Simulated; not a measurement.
# Mending a single-point calculation on Ta

System: Ta (Im-3m, 1 atom in the cell, total charge +6).
Method of run A: DFT, PBE, plane waves, PAW, no spin polarisation.

The structure derives from an entry of the Crystallography Open Database. Some settings of this run were made unusual or wrong on purpose. Text and figures count atoms from 1; the logs count them from 0 in places.

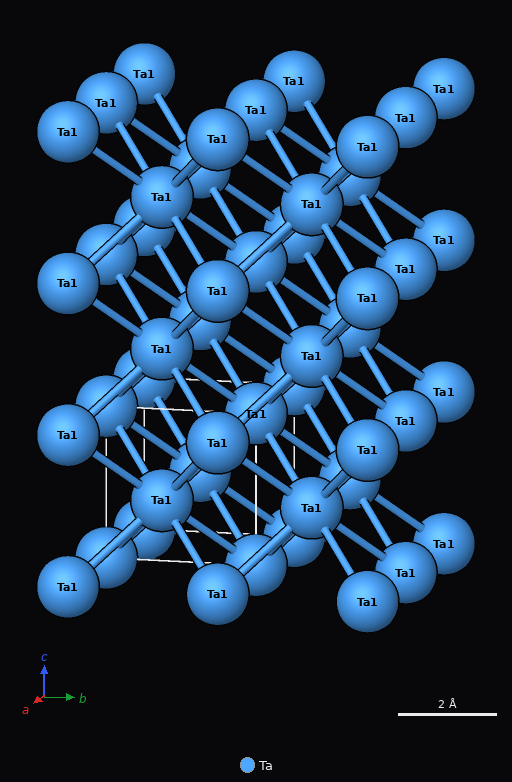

**Figure 1.** The input geometry (ball-and-stick view of the cell 2 times as large as that of the calculation, set on its symmetry axes, repeated 2 × 2 × 3, seen slightly off an axis; atoms are numbered from 1 in the order of the input). An atom can appear more than once, as a periodic image. Near neighbours in the periodic cell (some may lie outside the picture): Ta has 8 Ta at 2.76 Å.

The input, run A:
```yaml
crystal:
  lattice:
    - [-1.5930190273, 1.5930190273, 1.5930190273]
    - [1.5930190273, -1.5930190273, 1.5930190273]
    - [1.5930190273, 1.5930190273, -1.5930190273]
  atoms:
    - { symbol: Ta, position: [0.0, 0.0, 0.0] }
basis:
  ecutwfc: 420
kpoints:
  mp_grid: { grid: [26, 26, 26] }
hamiltonian:
  xc: pbe
scf:
  occupations: { method: gaussian, width: 0.15 }
  max_iter: 60
output:
  forces: true
  eigenvalues: true
  stress: true
total_charge: 6
```

Command:
```bash
dft run input.yaml --threads 2 --pin off --max-ram 5120MiB --backend cpu --events-out ev --progress --plain --runs-dir out
```

Hardware: 2 threads of Intel Xeon @ 2.50GHz (Skylake/Cascade Lake), 189 GiB of memory available, shared host.

Output, shortened to warnings, some set-up lines, iterations and results (run A):
```
Basis set: ecut = 420 eV, 321 PW (Γ), exchange–correlation on 40×40×40 points (8 copies of the dense FFT grid, shifted against one another)
Symmetry: 48 space group operations
k-points: 511 of 17576
Initial density: superposition of atomic densities (neutral atoms scaled as one to the charged cell's electrons: chi_scale 0, normalization atom), corrected by the library's trained network
[...]
SCF iter   1: F=—  HF=-10036.891330 eV  |F-HF|=—  |Δ(HF+E_count)|=         —  Δρ=4.48e-1  dr2=2.89e1  ethr=1.77e-3  ⟨swp⟩=5.8  Hψ=32695  notcnv=0
SCF iter   2: F=—  HF=-10022.251782 eV  |F-HF|=—  |Δ(HF+E_count)|=    1.46e1  Δρ=1.69e-1  dr2=4.54e0  ethr=1.77e-3  ⟨swp⟩=4.1  Hψ=16261  notcnv=0
SCF iter   3: F=—  HF=-10020.012691 eV  |F-HF|=—  |Δ(HF+E_count)|=    2.24e0  Δρ=1.86e-2  dr2=1.83e-2  ethr=1.77e-3  ⟨swp⟩=4.2  Hψ=13442  notcnv=0
SCF iter   4: F=—  HF=-10020.008587 eV  |F-HF|=—  |Δ(HF+E_count)|=   4.10e-3  Δρ=1.58e-3  dr2=3.44e-4  ethr=2.61e-4  ⟨swp⟩=3.0  Hψ=7428  notcnv=0
SCF iter   5: F=—  HF=-10020.008356 eV  |F-HF|=—  |Δ(HF+E_count)|=   2.30e-4  Δρ=1.30e-4  dr2=1.79e-6  ethr=4.92e-6  ⟨swp⟩=2.3  Hψ=5980  notcnv=0
SCF iter   6: F=—  HF=-10020.008347 eV  |F-HF|=—  |Δ(HF+E_count)|=   9.10e-6  Δρ=2.15e-5  dr2=1.93e-8  ethr=1.43e-9  ⟨swp⟩=8.1  Hψ=30064  notcnv=0
SCF iter   7: F=-10020.008347 eV  HF=-10020.008347 eV  |F-HF|=1.78e-10  |Δ(HF+E_count)|=   9.84e-9  Δρ=2.81e-6  dr2=2.95e-10  ethr=2.76e-10  ⟨swp⟩=1.3  Hψ=12280  notcnv=0
SCF 1 converged in 7 iterations: F = -10020.008347 eV  dr2 = 2.95e-10
SCF converged after 7 iterations
Free energy (F): -10020.008347 eV
Harris-Foulkes:  -10020.008347 eV  (|F-HF|=1.78e-10)
Internal energy: -10019.930419 eV  (E = F + TS)
E sigma→0 (E₀):  -10019.969383 eV
Entropy (-TS):   -0.077928 eV (-77.928 meV/atom)
Fermi energy:    -15.622720 eV
--- Per-component energies (eV) ---
  E_band       = -181.605362
  E_kinetic    = 231.769438
  E_local      = -466.588377  (includes V_loc(G=0)·N_el)
  E_nonlocal   = -1.487312
  E_hartree    = 132.390391
  E_xc         = -150.838856
  E_vxc        = -118.071886  (∫ρ·V_xc dr)
  E_paw        = -8375.327324  (= ΣΔE_a)
  E_vpaw       = -92.008151  (= ΣTr[D̂ρ^β])
  E_aug_tail   = 0.000131  (compensation charges beyond the density's cutoff)
  E_ewald      = -1389.848509
  E_smearing   = -0.077928  (= −TS)
  E_closure    = -0.000000  (closes the sum)
  E_deformation_potential = 182.810969  (in the stress; not in F)
  Σ components = -10020.008347   (vs F -10020.008347, Δ=0.00e0)
--- Forces (eV/Å), atoms counted from 1 ---
  atom   1  Ta    -0.00000000    -0.00000000     0.00000000
  max |Σ_I F_I| component: 2.98e-32 eV/Å
--- Stress (GPa, compression-positive) ---
      457.501623      -0.000000       0.000000
       -0.000000     457.501623      -0.000000
       -0.000000       0.000000     457.501623
  P = ⅓ Tr σ = 457.5016 GPa (4575.016 kbar)
```

### Diagnose this run and give a change of the input that cures it.

This input holds a deliberate fault: a charge that the system can't hold (`total_charge`). So large a charge makes the cell unphysical, and its energy depends on the uniform background. The program still converged; that alone doesn't make its numbers results for the intended system. The cell is charged and computed with a neutralising background, so its energy and pressure depend on the cell and aren't those of a real crystal.

A run of the same system that converges differs from this input as follows (lines with − go, lines with + come):
```diff
-  max_iter: 60
-total_charge: 6
```

Output, shortened to warnings, some set-up lines, iterations and results (run B):
```
Basis set: ecut = 420 eV, 321 PW (Γ), exchange–correlation on 40×40×40 points (8 copies of the dense FFT grid, shifted against one another)
Symmetry: 48 space group operations
k-points: 511 of 17576
Initial density: superposition of atomic densities (neutral atoms: chi_scale 0, normalization atom), corrected by the library's trained network
[...]
SCF iter   1: F=—  HF=-9932.076980 eV  |F-HF|=—  |Δ(HF+E_count)|=         —  Δρ=2.87e-3  dr2=7.24e-4  ethr=1.77e-3  ⟨swp⟩=5.1  Hψ=30918  notcnv=0
SCF iter   2: F=—  HF=-9932.076491 eV  |F-HF|=—  |Δ(HF+E_count)|=   4.90e-4  Δρ=1.08e-3  dr2=5.13e-5  ethr=5.57e-6  ⟨swp⟩=2.2  Hψ=11891  notcnv=0
SCF iter   3: F=—  HF=-9932.076523 eV  |F-HF|=—  |Δ(HF+E_count)|=   3.27e-5  Δρ=2.95e-4  dr2=2.65e-6  ethr=3.95e-7  ⟨swp⟩=2.2  Hψ=7347  notcnv=0
SCF iter   4: F=-9932.076527 eV  HF=-9932.076527 eV  |F-HF|=3.90e-8  |Δ(HF+E_count)|=   4.19e-6  Δρ=3.52e-5  dr2=6.82e-8  ethr=2.04e-8  ⟨swp⟩=2.5  Hψ=8690  notcnv=0
SCF iter   5: F=-9932.076527 eV  HF=-9932.076527 eV  |F-HF|=2.30e-9  |Δ(HF+E_count)|=   2.55e-8  Δρ=1.10e-5  dr2=6.12e-9  ethr=5.24e-10  ⟨swp⟩=2.0  Hψ=8834  notcnv=0
SCF iter   6: F=-9932.076527 eV  HF=-9932.076527 eV  |F-HF|=5.46e-12  |Δ(HF+E_count)|=   1.75e-9  Δρ=4.78e-7  dr2=1.06e-11  ethr=4.71e-11  ⟨swp⟩=1.8  Hψ=17880  notcnv=0
SCF 1 converged in 6 iterations: F = -9932.076527 eV  dr2 = 1.06e-11
SCF converged after 6 iterations
Free energy (F): -9932.076527 eV
Harris-Foulkes:  -9932.076527 eV  (|F-HF|=5.46e-12)
Internal energy: -9932.062975 eV  (E = F + TS)
E sigma→0 (E₀):  -9932.069751 eV
Entropy (-TS):   -0.013552 eV (-13.552 meV/atom)
Fermi energy:    21.034812 eV
--- Per-component energies (eV) ---
  E_band       = -71.255767
  E_kinetic    = 370.653996
  E_local      = -485.280083  (includes V_loc(G=0)·N_el)
  E_nonlocal   = 16.305481
  E_hartree    = 173.641162
  E_xc         = -220.044623
  E_vxc        = -206.166157  (∫ρ·V_xc dr)
  E_paw        = -8397.490571  (= ΣΔE_a)
  E_vpaw       = -114.051547  (= ΣTr[D̂ρ^β])
  E_aug_tail   = 0.000172  (compensation charges beyond the density's cutoff)
  E_ewald      = -1389.848509
  E_smearing   = -0.013552  (= −TS)
  E_closure    = 0.000000  (closes the sum)
  Σ components = -9932.076527   (vs F -9932.076527, Δ=0.00e0)
--- Forces (eV/Å), atoms counted from 1 ---
  atom   1  Ta    -0.00000000     0.00000000     0.00000000
  max |Σ_I F_I| component: 7.40e-32 eV/Å
--- Stress (GPa, compression-positive) ---
       30.154903       0.000000       0.000000
        0.000000      30.154903       0.000000
       -0.000000       0.000000      30.154903
  P = ⅓ Tr σ = 30.1549 GPa (301.549 kbar)
```

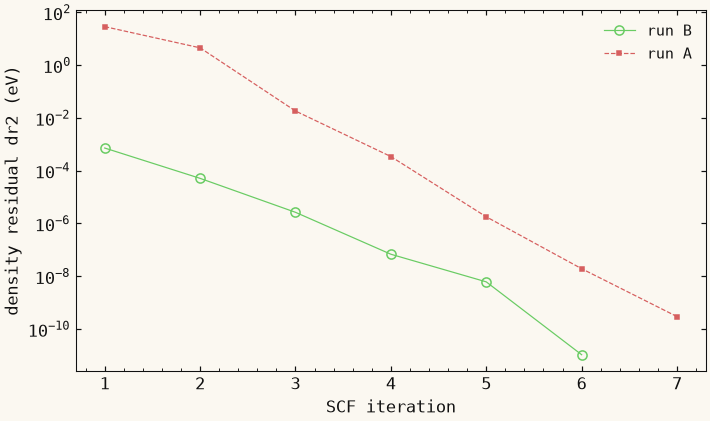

**Figure 2.** Convergence of the two runs: density residual dr2 against the SCF iteration. Run B takes 6 iterations in all, and run A takes 7.

The two runs side by side:

```csv
quantity,run A,run B
outcome,converged,converged
free energy per atom (eV),−10020.0083,−9932.0765
"energy per atom, smearing taken to zero (eV)",−10019.9694,−9932.0698
gap on the mesh (eV),0.00,0.00
pressure (GPa),457.50,30.15
largest force (eV/Å),0.000,0.000
SCF iterations,7,6
irreducible k-points,511,511
plane waves at Γ,321,321
wall time (shared host),7.3 s,5.6 s
```

The total energies belong to different systems, so their difference says nothing on which is more stable or more accurate. The pressure goes from 457.50 to 30.15 GPa. A charged cell is computed with a uniform neutralising background, so its energy and pressure depend on the cell and aren't those of a real crystal. The SCF takes 6 iterations against 7.

Notes on run B: Spin–orbit coupling is left out, which matters for Ta. The cell is under a pressure of 30 GPa at this level, so it is not at its volume of zero pressure.
